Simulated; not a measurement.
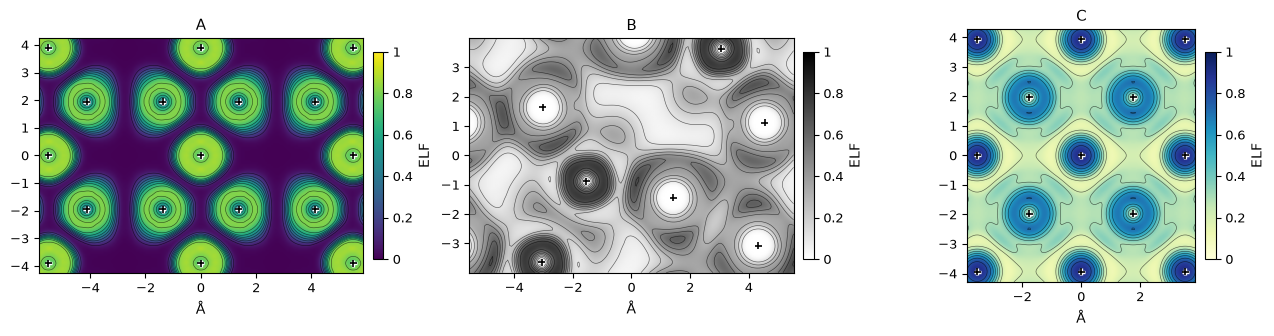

The ELF of 3 systems, each on a plane through atoms (crosses mark nuclei in the plane).

Method: DFT PBE, scalar-relativistic, plane waves, PAW.

System 1: MnIr, the (110) plane of the conventional cell. Space group P4/mmm; spin-polarised.

System 2: CaF$_{2}$, the (011) plane of the conventional cell. Space group Fm-3m.

System 3: NbSb$_{2}$, the (010) plane of the conventional cell. Space group C2/m.

```
CELL_PARAMETERS angstrom
10.35036 0.00000 0.01505
0.00000 3.67285 0.00000
-4.22815 0.00000 7.27999
ATOMIC_POSITIONS crystal
Nb 0.34857 0.00000 0.31005
Nb 0.84857 0.50000 0.31005
Nb 0.15143 0.50000 0.68995
Nb 0.65143 0.00000 0.68995
Sb 0.14896 0.50000 0.03570
Sb 0.64896 0.00000 0.03570
Sb 0.35104 0.00000 0.96430
Sb 0.85104 0.50000 0.96430
Sb 0.09504 0.00000 0.38844
Sb 0.59504 0.50000 0.38844
Sb 0.40496 0.50000 0.61156
Sb 0.90496 0.00000 0.61156
```

> Which map belongs to which system?

Panel A is system 2, CaF$_{2}$: the plane holds Ca and F. Ca–F (2.39 Å): the ELF is about 0.05 at the midpoint (a largely ionic contact). Panel B is system 3, NbSb$_{2}$: the plane holds Nb and Sb. Nb–Sb (2.92 Å): the ELF peaks at about 0.65 between the atoms. Panel C is system 1, MnIr: the plane holds Mn and Ir. Mn–Ir (2.64 Å): the ELF is about 0.35 at the midpoint.

Run times: 3 timed runs behind this (PBE cell relaxation; inputs of 2 to 6 atoms) took 4.6 s to 7.9 min of wall time each, on one thread of various AMD EPYC and Intel Xeon processors. Launch command of the longest: `dft run input.yaml --threads 1 --pin off --max-ram 2560MiB --backend cpu --events-out ev --progress --plain --runs-dir out`. The hosts were shared, and the program was a development build.
